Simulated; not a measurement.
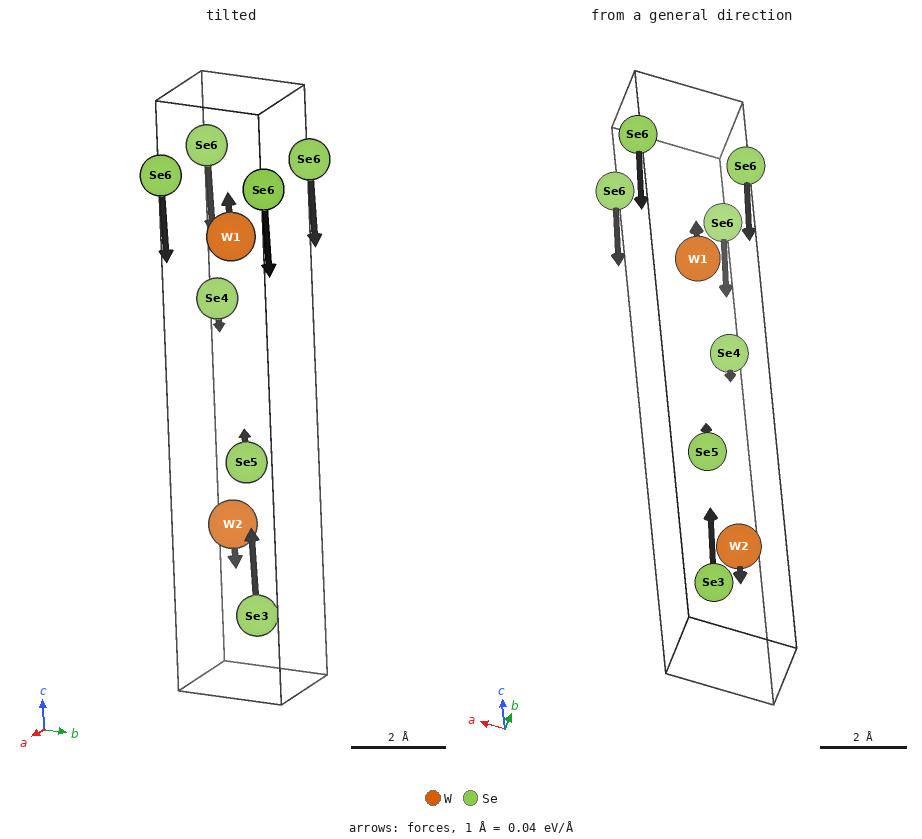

Crystal structure, spheres-only style, seen slightly off an axis and from a general direction. The lines enclose the cell (the run's own, in a reduced setting); boundary atoms appear with their images. The arrows are the computed forces on the atoms.

System: WSe₂. Setup: DFT PBEsol, scalar-relativistic, plane waves, PAW; a 420 eV plane-wave basis, k-points about 0.25 Å⁻¹ apart, Gaussian smearing of 0.05 eV, no spin polarisation.

Q: Would an optimiser stop at this geometry?

A: No. The atoms still feel forces of up to about 0.06 eV/Å, above a usual threshold of 0.01 to 0.03 eV/Å.

Q: Find the atom with the largest force.

A: Se3 and Se6, about 0.06 eV/Å.

The structure comes from a structure as deposited in the Crystallography Open Database. The cell was then strained or its atoms displaced on purpose. It went into a calculation with the program.

The PBEsol single point behind this (6 atoms in its input) took 8.7 s (wall time) on 2 threads of AMD EPYC 7R43 (Zen 3), with a peak memory of 0.61 GiB. The host was shared with other jobs. The program was a development build.
